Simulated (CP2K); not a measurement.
**Ga2Cu: 6 runs along one coordinate**

System: Ga2Cu (3 atoms in the cell).
Method: Kohn-Sham DFT of a periodic cell, PBE, GTH-PBE with UZH-TZVP basis, no spin polarisation (CP2K 2026.2).

The 6 runs differ only in the geometry, by an even scaling of the cell at fixed fractional positions. The structure derives from an entry of the Crystallography Open Database.

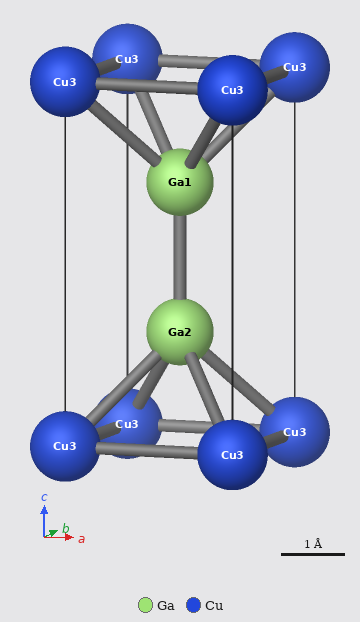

Figure 1. The structure of run 4 (ball-and-stick view of the cell of the calculation, seen slightly off an axis; atoms are numbered from 1 in the order of the input).

**Input of run 4**
```
&GLOBAL
  PROJECT ga2cu_eos
  RUN_TYPE ENERGY_FORCE
  PRINT_LEVEL LOW
&END GLOBAL
&FORCE_EVAL
  METHOD QS
  STRESS_TENSOR ANALYTICAL
  &DFT
    BASIS_SET_FILE_NAME BASIS_MOLOPT_UZH
    POTENTIAL_FILE_NAME POTENTIAL_UZH
    WFN_RESTART_FILE_NAME previous-RESTART.kp
    &MGRID
      CUTOFF 450
      REL_CUTOFF 60
      NGRIDS 5
    &END MGRID
    &QS
      METHOD GPW
      EPS_DEFAULT 1.0E-10
    &END QS
    &KPOINTS
      SCHEME MONKHORST-PACK 9 9 5
      GAMMA_CENTERED T
      SYMMETRY T
      SYMMETRY_BACKEND SPGLIB
    &END KPOINTS
    &SCF
      SCF_GUESS RESTART
      EPS_SCF 1.0E-6
      MAX_SCF 100
      ADDED_MOS 15
      CHOLESKY OFF
      EPS_EIGVAL 1.0E-7
      &DIAGONALIZATION ON
        ALGORITHM STANDARD
      &END DIAGONALIZATION
      &MIXING ON
        METHOD BROYDEN_MIXING
        ALPHA 0.4
        BETA 1.5
        NBUFFER 8
      &END MIXING
      &SMEAR ON
        METHOD FERMI_DIRAC
        ELECTRONIC_TEMPERATURE 580.23
      &END SMEAR
    &END SCF
    &XC
      &XC_FUNCTIONAL PBE
      &END XC_FUNCTIONAL
    &END XC
    &PRINT
      &KPOINTS ON
      &END KPOINTS
      &MULLIKEN ON
      &END MULLIKEN
      &MO ON
        ENERGIES T
        OCCUPATION_NUMBERS T
        &EACH
          QS_SCF 0
        &END EACH
        ADD_LAST NUMERIC
      &END MO
    &END PRINT
  &END DFT
  &SUBSYS
    &CELL
      A 2.8487422681 0.0000000000 0.0000000000
      B 0.0000000000 2.8487422681 0.0000000000
      C 0.0000000000 0.0000000000 5.8776700011
      PERIODIC XYZ
    &END CELL
    &COORD
      Ga  1.4243711341 1.4243711341 4.1437573508
      Ga  1.4243711341 1.4243711341 1.7339126503
      Cu  0.0000000000 0.0000000000 0.0000000000
    &END COORD
    &KIND Ga
      BASIS_SET TZVP-MOLOPT-PBE-GTH-q13
      POTENTIAL GTH-PBE-q13
    &END KIND
    &KIND Cu
      BASIS_SET TZVP-MOLOPT-PBE-GTH-q11
      POTENTIAL GTH-PBE-q11
    &END KIND
    &PRINT
      &ATOMIC_COORDINATES ON
      &END ATOMIC_COORDINATES
      &CELL ON
      &END CELL
      &SYMMETRY ON
      &END SYMMETRY
    &END PRINT
  &END SUBSYS
  &PRINT
    &FORCES ON
    &END FORCES
    &STRESS_TENSOR ON
    &END STRESS_TENSOR
  &END PRINT
&END FORCE_EVAL
```

Command:
```bash
OMP_NUM_THREADS=1 cp2k.psmp -i ga2cu_eos.inp -o ga2cu_eos.out
```

Lattice vectors (Å) and fractional positions of run 4:
```
   2.848742    0.000000    0.000000
   0.000000    2.848742    0.000000
   0.000000    0.000000    5.877670
Ga  0.500000  0.500000  0.705000
Ga  0.500000  0.500000  0.295000
Cu  0.000000  0.000000  0.000000
```

Run 5 differs from it as follows:
```diff
-      A 2.8487422681 0.0000000000 0.0000000000
-      B 0.0000000000 2.8487422681 0.0000000000
-      C 0.0000000000 0.0000000000 5.8776700011
+      A 2.8672411128 0.0000000000 0.0000000000
+      B 0.0000000000 2.8672411128 0.0000000000
+      C 0.0000000000 0.0000000000 5.9158377589
-      Ga  1.4243711341 1.4243711341 4.1437573508
-      Ga  1.4243711341 1.4243711341 1.7339126503
+      Ga  1.4336205564 1.4336205564 4.1706656200
+      Ga  1.4336205564 1.4336205564 1.7451721389
```

**Results, with one run withheld**

```tsv
run	volume per atom (Å³)	free energy per atom, from the lowest run given (meV)	pressure (GPa)
1	14.653	35.91	8.71
2	14.964	21.35	6.31
3	15.276	11.16	4.20
4	15.900	0.00	0.54
5	16.212	?	?
6	16.523	3.64	−2.29
```

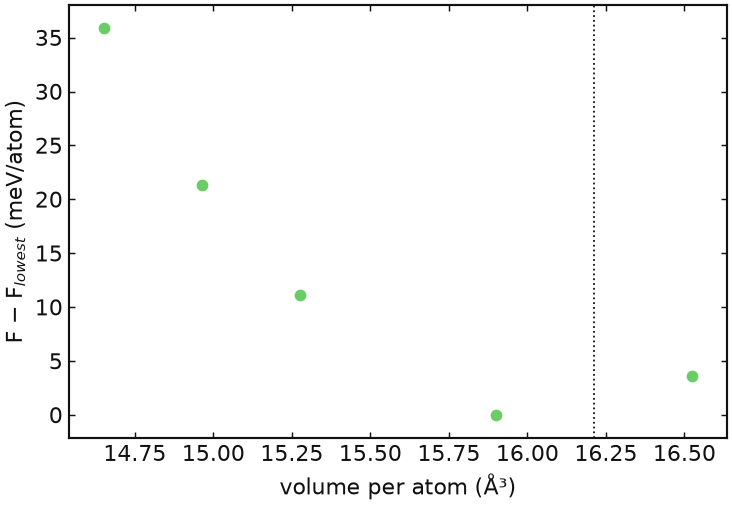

Figure 2. Free energy per atom of the runs given; the dotted line marks run 5.

What should run 5 give?

A cubic polynomial in V^(−2/3) (the Birch–Murnaghan form), fitted to the 5 runs given, misses them by at most 0.28 meV per atom. With x = V^(−2/3) − 0.16128 Å⁻², it reads F = 6.6717 + 3268.8 x + 3.5468e+05 x² − 6.121e+06 x³ (meV per atom). At run 5 it gives 0.09 meV per atom, and the run itself gives 0.44. The slope of the fit gives a pressure −dF/dV of −0.91 GPa there, and the run prints −0.96 GPa. The two needn't agree exactly: the fit is approximate, and the printed stress carries an error of its own. The fit has its minimum at 16.057 Å³ per atom, where V d²F/dV² gives 94.4 GPa. Cell shape and fractional positions are held, so this is the stiffness under even scaling; the relaxed bulk modulus wasn't computed.

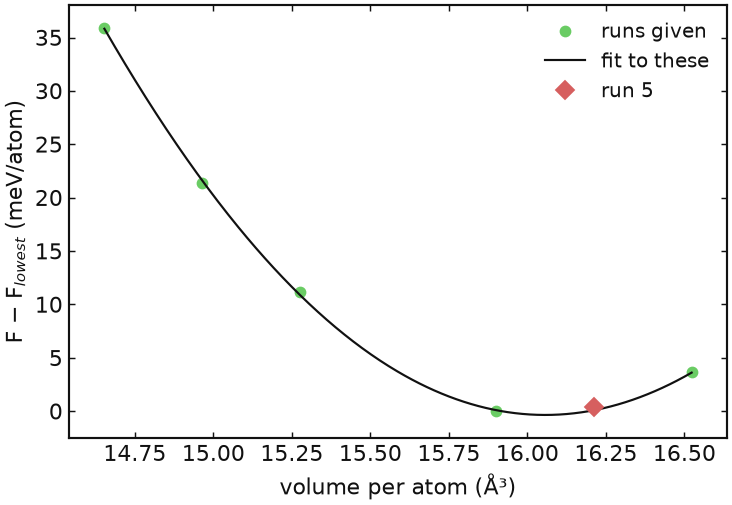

Figure 3. The fit and the withheld run.

**Some lines of the output (run 5)**
```
[...]
 CELL| Volume [angstrom^3]:                                            48.634526
 CELL_REF| Volume [angstrom^3]:                                        48.634526
                        Smear method:                                FERMI_DIRAC
  Step     Update method      Time    Convergence         Total energy    Change
  Fermi energy:                                                 0.22077334761704
  Total energy:                                              -196.99313085388960
  Total energy (extrapolated to T->0):                       -196.99301312775444
 MO| E(Fermi):            0.220773 a.u.          6.007548 eV
```

Time and hardware: 6 timed runs behind this (PBE single point; inputs of 3 atoms) took 2.5 to 3.7 min of wall time each (median 2.8 min), on one thread of Intel Xeon at 2.7 GHz. The hosts were shared, so the times are rough.
